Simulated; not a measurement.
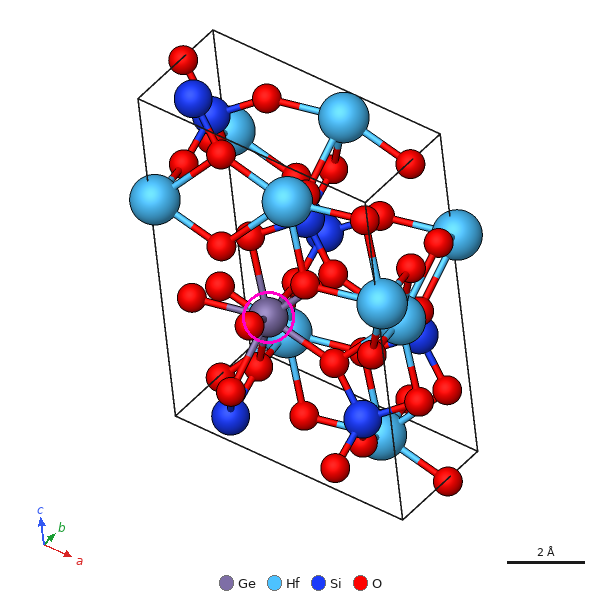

Crystal structure, ball-and-stick style, seen slightly off an axis. The edges of the supercell are marked. The host is HfSiO$_{4}$, in a cell of 36 sites, and the cell is neutral. A ring marks the defect's site.

### What imperfection does the supercell contain?

Germanium on a hafnium site (a substitutional impurity). It is bonded to eight O at about 2.1 to 2.2 Å. Not all metal-metal contacts are counted.

The atoms were relaxed in the host's cell with the program, DFT PBE, scalar-relativistic, plane waves, PAW.

Cost: the PBE relaxation behind this (36 atoms in its input) took 16 s on 8 threads of Arm Neoverse V2, with a peak memory of 1.6 GiB. The machine was shared, so the time is rough. The program was a development build.
